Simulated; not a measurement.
# SrTiO₃: 6 runs along one coordinate

System: SrTiO₃ (5 atoms in the cell).
Method: DFT PBE, scalar-relativistic, plane waves, PAW, no spin polarisation.

The 6 runs differ only in the geometry, by a strain of the cell at fixed fractional positions. Against run 4, the strain is εxx = −0.93 η and εyy = η. The structure derives from an entry of the Crystallography Open Database.

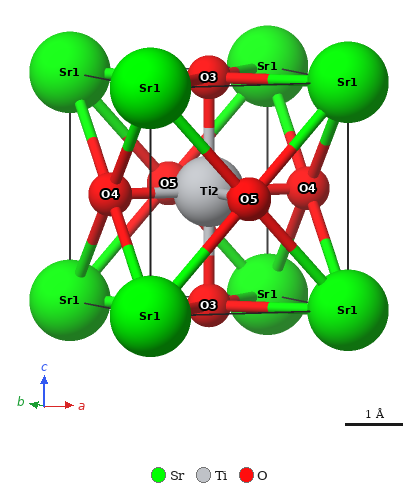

Figure 1. The structure of run 4 (ball-and-stick view of the cell of the calculation, set on other vectors, seen at an oblique angle; atoms are numbered from 1 in the order of the input).

**Input of run 4**
```yaml
crystal:
  lattice:
    - [4.0840187007, 0.0, 0.0]
    - [0.0, 3.7887884331, 0.0]
    - [0.0, 0.0, 3.9364035669]
  atoms:
    - { symbol: Sr, position: [0.0, 0.0, 0.0] }
    - { symbol: Ti, position: [0.5, 0.5, 0.5] }
    - { symbol: O, position: [0.0, 0.5, 0.5] }
    - { symbol: O, position: [0.5, 0.0, 0.5] }
    - { symbol: O, position: [0.5, 0.5, 0.0] }
basis:
  ecutwfc: 420
kpoints:
  mp_grid: { grid: [8, 8, 8] }
hamiltonian:
  xc: pbe
scf:
  occupations: { method: gaussian, width: 0.05 }
output:
  forces: true
  stress: true
  eigenvalues: true
```

Command:
```bash
dft run input.yaml --threads 1 --pin off --max-ram 2560MiB --backend cpu --events-out ev --progress --plain --runs-dir out
```

Run 2 differs from it as follows:
```diff
-    - [4.0840187007, 0.0, 0.0]
-    - [0.0, 3.7887884331, 0.0]
+    - [4.2316338344, 0.0, 0.0]
+    - [0.0, 3.6411732994, 0.0]
```

**Results, with one run withheld**

```csv
run,strain parameter η (%),"free energy per atom, from the lowest run given (meV)",pressure (GPa),gap on the mesh (eV)
1,−5.1948,137.29,7.64,1.63
2,−3.8961,?,?,?
3,−2.5974,65.19,3.83,1.66
4,0.0000,20.95,1.37,1.72
5,1.2987,7.76,0.61,1.76
6,2.5974,0.00,0.16,1.80
```

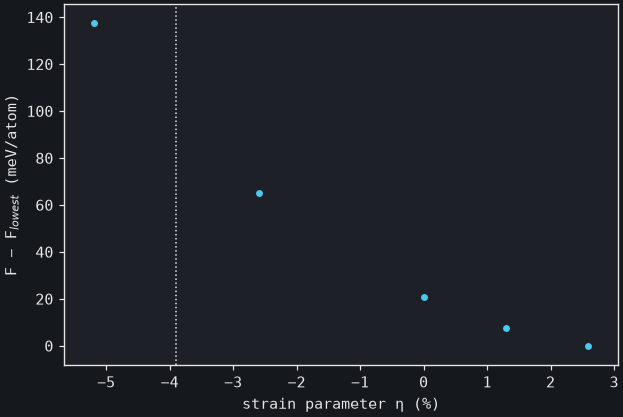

Figure 2. Free energy per atom of the runs given; the dotted line marks run 2.

Estimate the energy of run 2 from the others.

A cubic polynomial in the coordinate, fitted to the 5 runs given, misses them by at most 0.04 meV per atom. With x = η + 0.7792, it reads F = 31.543 − 15.046 x + 1.8303 x² − 0.042034 x³ (meV per atom). At run 2 it gives 97.49 meV per atom, and the run itself gives 97.37. The fit has no minimum inside this range. The gap on the mesh goes, without turning, from 1.63 eV in run 1 to 1.80 eV in run 6; run 2 has 1.64 eV. These are gaps of this functional on this mesh, which can miss the band edges; they aren't the measured gap.

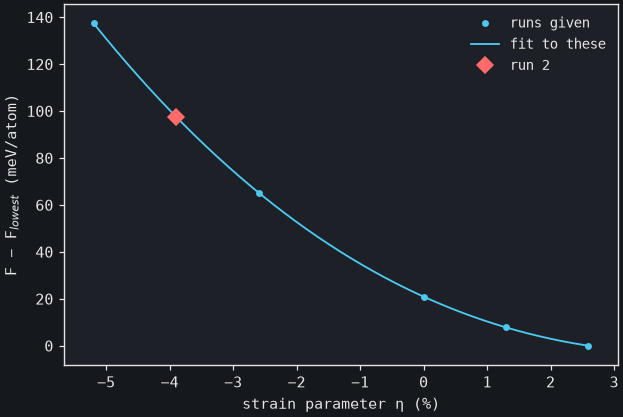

Figure 3. The fit and the withheld run.

**Output, shortened to warnings, some set-up lines, iterations and results (run 2)**
```
Basis set: ecut = 420 eV, 1175 PW (Γ), exchange–correlation on 60×50×54 points (8 copies of the dense FFT grid, shifted against one another)
Symmetry: 8 space group operations
k-points: 125 of 512
Initial density: superposition of atomic densities (neutral atoms: chi_scale 0, normalization atom), corrected by the library's trained network
[...]
SCF iter   1: F=—  HF=-7753.985840 eV  |F-HF|=—  |Δ(HF+E_count)|=         —  Δρ=1.89e-3  dr2=7.08e-4  ethr=1.77e-3  ⟨swp⟩=7.3  Hψ=16357  notcnv=0
SCF iter   2: F=—  HF=-7753.987875 eV  |F-HF|=—  |Δ(HF+E_count)|=   2.03e-3  Δρ=9.77e-4  dr2=3.18e-4  ethr=1.77e-6  ⟨swp⟩=3.3  Hψ=7220  notcnv=0  defer=3
SCF iter   3: F=—  HF=-7753.987973 eV  |F-HF|=—  |Δ(HF+E_count)|=   9.83e-5  Δρ=3.34e-4  dr2=5.33e-5  ethr=7.96e-7  ⟨swp⟩=2.4  Hψ=4645  notcnv=0  defer=3
SCF iter   4: F=—  HF=-7753.987807 eV  |F-HF|=—  |Δ(HF+E_count)|=   1.65e-4  Δρ=7.80e-5  dr2=3.71e-6  ethr=1.33e-7  ⟨swp⟩=2.1  Hψ=5225  notcnv=0  defer=3
SCF iter   5: F=—  HF=-7753.987807 eV  |F-HF|=—  |Δ(HF+E_count)|=   3.26e-7  Δρ=2.45e-5  dr2=4.53e-7  ethr=9.28e-9  ⟨swp⟩=2.0  Hψ=4734  notcnv=0  defer=3
SCF iter   6: F=-7753.987807 eV  HF=-7753.987807 eV  |F-HF|=2.02e-8  |Δ(HF+E_count)|=   2.60e-8  Δρ=6.80e-6  dr2=5.09e-8  ethr=2.50e-10  ⟨swp⟩=9.1  Hψ=15182  notcnv=0
SCF 1 converged in 6 iterations: F = -7753.987807 eV  dr2 = 5.09e-8
SCF converged after 6 iterations
Free energy (F): -7753.987807 eV
Harris-Foulkes:  -7753.987807 eV  (|F-HF|=2.02e-8)
Internal energy: -7753.987807 eV  (E = F + TS)
E sigma→0 (E₀):  -7753.987807 eV
Fermi energy:    10.680442 eV
--- Per-component energies (eV) ---
  E_band       = -215.210254
  E_kinetic    = 1048.505420
  E_local      = -2430.164152  (includes V_loc(G=0)·N_el)
  E_nonlocal   = 348.318680
  E_hartree    = 852.434757
  E_xc         = -496.425964
  E_vxc        = -572.173144  (∫ρ·V_xc dr)
  E_paw        = -4213.924325  (= ΣΔE_a)
  E_vpaw       = -314.579625  (= ΣTr[D̂ρ^β])
  E_aug_tail   = 0.007447  (compensation charges beyond the density's cutoff)
  E_ewald      = -2862.739669
  E_smearing   = -0.000000  (= −TS)
  E_closure    = -0.000000  (closes the sum)
  Σ components = -7753.987807   (vs F -7753.987807, Δ=0.00e0)
--- Forces (eV/Å), atoms counted from 1 ---
  atom   1  Sr     0.00000000    -0.00000000     0.00000000
  atom   2  Ti     0.00000000     0.00000000     0.00000000
  atom   3  O      0.00000000     0.00000000     0.00000000
  atom   4  O     -0.00000000     0.00000000     0.00000000
  atom   5  O     -0.00000000     0.00000000     0.00000000
  max |Σ_I F_I| component: 1.58e-30 eV/Å
--- Stress (GPa, compression-positive) ---
      -10.500998       0.000000       0.000000
        0.000000      26.061177       0.000000
        0.000000       0.000000       1.118545
  P = ⅓ Tr σ = 5.5596 GPa (55.596 kbar)
```

Cost: 6 timed runs behind this (PBE single point; inputs of 5 atoms) took 9.5 to 11 s of wall time each (median 11 s), on one thread of Intel Xeon Platinum 8259CL (Skylake/Cascade Lake). The hosts were shared, so the times are rough. The program was a development build.
